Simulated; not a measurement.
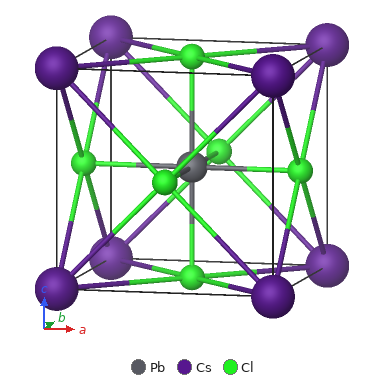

System: CsPbCl₃, space group Pm-3m (No. 221). The picture shows the cell.

Structure:
```xyz
5
Lattice="5.6050 0.0000 0.0000 0.0000 5.6050 0.0000 0.0000 0.0000 5.6050" Properties=species:S:1:pos:R:3 pbc="T T T"
Pb    2.8025    2.8025    2.8025
Cs    0.0000    0.0000    0.0000
Cl    2.8025    0.0000    2.8025
Cl    0.0000    2.8025    2.8025
Cl    2.8025    2.8025    0.0000
```

How it was computed, with an electronic-structure code: Born effective charges by linear response at the zone centre, in units of the proton charge, Cartesian axes of the given cell; plane-wave DFT, no spin polarisation. Level: PBE.

k mesh 4×4×4; occupations fixed; potentials built-in PAW; wave cutoff 420 eV; density cutoff 1680 eV; program settings xc grid level 2, xc grid task field_response.

Describe the result: the mean Born effective charge of each atom. The cases: Pb; Cs; Cl 1; Cl 2; Cl 3.

The largest in size is that of Pb, 3.92 e, and the charges add up to 0.00 e. Cl 1, Cl 2 and Cl 3 are equally anisotropic; for Cl 1: its diagonal components run from −3.79 to −0.73 e. The Born charge xx, in e, is 3.925 for Pb, 1.319 for Cs, −0.728 for Cl 1, −3.788 for Cl 2 and −0.728 for Cl 3. The Born charge zz, in e, is 3.925 for Pb, 1.319 for Cs, −0.728 for Cl 1, −0.728 for Cl 2 and −3.788 for Cl 3.

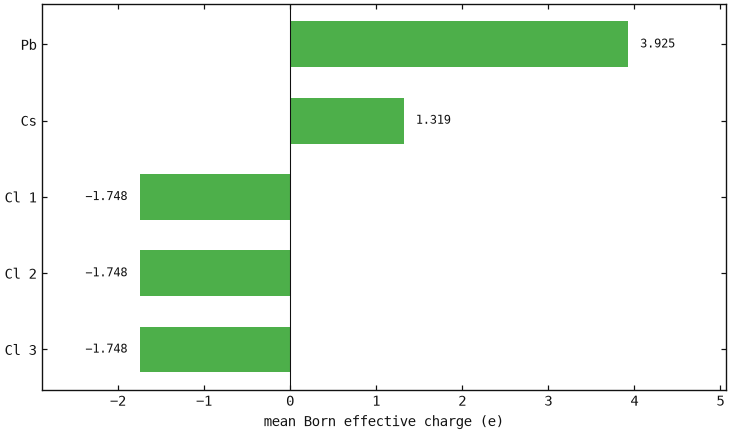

Limits of the calculation: spin-orbit coupling left out, heavy elements.

Cost: the run behind this (5 atoms in its input) took 56 s of wall time on 2 threads of Arm Neoverse V1, with a peak memory of 0.83 GiB. Command: `dft run input.yaml --threads 2 --pin off --max-ram 5632MiB --backend cpu --events-out ev --progress --plain --runs-dir out`. The host was shared, so the time is rough. The program was a development build.
